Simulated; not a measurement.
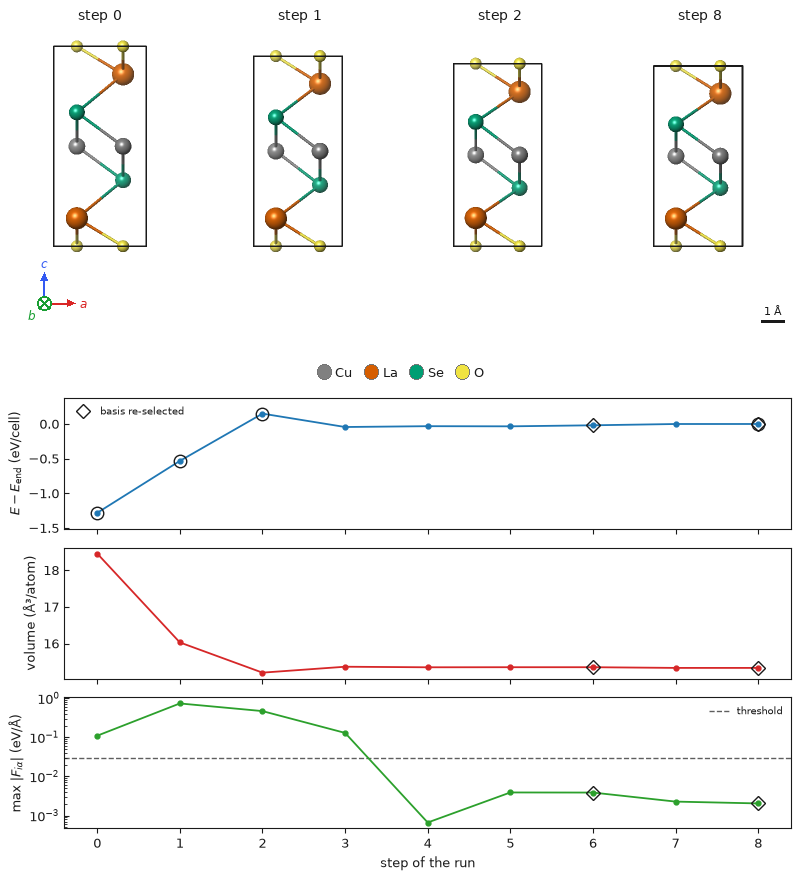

Frames of a relaxation of solid LaCuSeO (set up in P4/nmm), marked on the history of the run. The picture is a ball-and-stick view of the cell of the calculation, seen along the b axis.

The start goes back to a measured structure.

Method: DFT, PAW plane waves, PBE. (plane-wave cutoff 420 eV; k-point mesh 6 × 6 × 4; occupations fermi dirac; smearing width 0.1 eV; no spin polarisation; cell and atoms relaxed; force threshold 0.03 eV/Å; at most 60 steps)

> Describe the path.

The largest moves relative to the cell, 0.11 Å, are those of La atoms. By element the largest moves are La 0.11 Å, Se 0.05 Å. Cu and O stay in place. The drawn cell changes as follows: a = b 4.087 → 3.923 Å (−4.0 %), c 8.840 → 7.972 Å (−9.8 %); the volume changes by −16.9 %. Near-neighbour distances that change, for instance: Cu–La 3.783 → 3.389 Å, La–Se 4.155 → 3.800 Å, La–Se 3.344 → 3.088 Å, Cu–Se 2.535 → 2.415 Å. The space group stays P4/nmm (No. 129). After 6 accepted moves (8 points after the start) the energy has risen by 1.280 eV per cell of the calculation. With the target pressure of 20 GPa, the enthalpy E + pV changes by −1.836 eV per cell of the calculation. The largest force component goes from 0.11 to 0.002 eV/Å. The pressure goes from −0.57 to 20.01 GPa. At 2 points the geometry stayed and the basis and grid were re-selected for the new cell (energy shift of 15.0 meV per cell of the calculation at most each time). Cost: 2.6 min on 2 threads of Arm Neoverse V1 (shared host), peak memory 0.63 GiB. Energy changes below include the shifts from bases selected anew. From step 0 to 1: Se atoms move most (0.07 Å), volume −13.1 %, energy +0.748 eV per cell of the calculation. From step 1 to 2: La atoms move most (0.07 Å), volume −5.1 %, energy +0.681 eV per cell of the calculation. From step 2 to 8: Se atoms move most (0.03 Å), volume +0.9 %, energy −0.149 eV per cell of the calculation.
